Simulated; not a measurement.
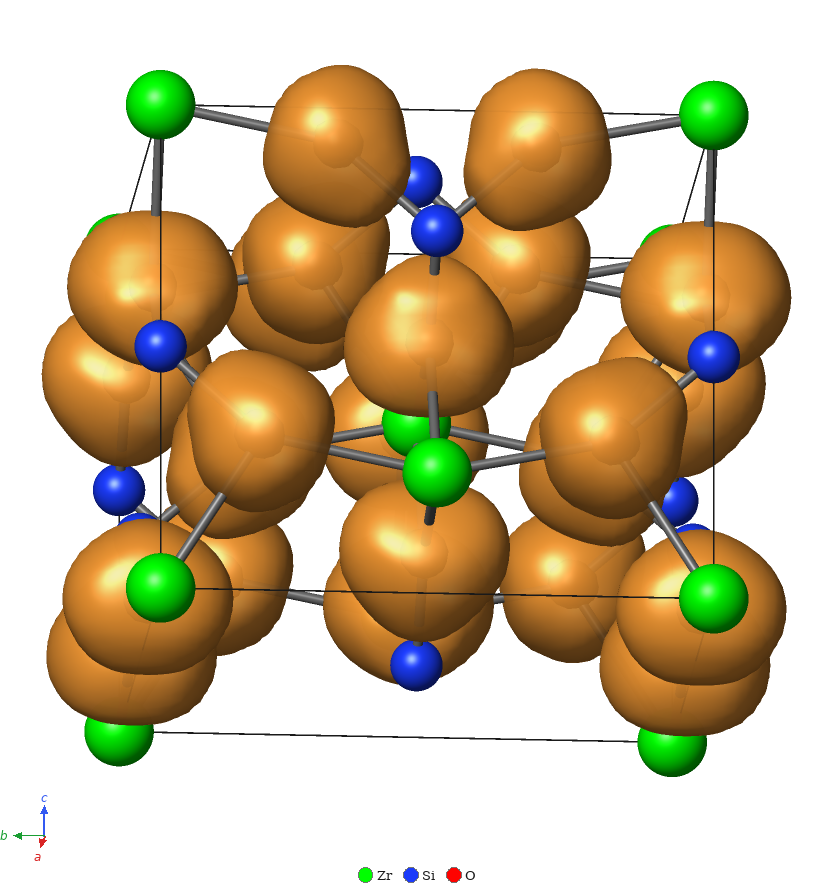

The picture shows: ZrSiO4. Isosurface of the ELF at 0.6 (orange), seen at an oblique angle. Only the valence region is drawn (cores and ρ < 0.01 e/Å³ removed). Sticks mark near contacts.

Space group I4₁/amd; a cell that goes back to a database of computed crystals (as listed there, or changed since), not necessarily the ambient phase.

Method: DFT PBE, scalar-relativistic, plane waves, PAW.

Q: Describe the localisation domains.

A: The surface consists of 16 regions on O in which the atom's valence shell and bonds are merged, counted in one cell of 24 atoms. Any copies at cell faces, edges or corners count once. Along the contacts the grid gives the following. Si–O (1.64 Å): the ELF peaks at about 0.85 between the atoms, as expected for a shared but strongly polarised pair. Zr–O (2.15 Å): the ELF peaks at about 0.85 in the valence shell of O, 0.6 Å from its nucleus, and drops to about 0.20 between the two atoms; no localised pair shows between them.

Q: Does the calculation make it a metal, or give it a gap?

A: It is gapped, with a Kohn–Sham gap of 4.6 eV on the k-point mesh, an upper bound to the gap of this method.

A run of the PBE cell relaxation behind this (12 atoms in its input) took 66 s (wall time) on 4 threads of Arm Neoverse N1, with a peak memory of 0.61 GiB. Command: `dft run input.yaml --threads 4 --pin off --max-ram 10240MiB --backend cpu --events-out ev --progress --plain --runs-dir out`. The host was shared, so the time is rough. The program was a development build.
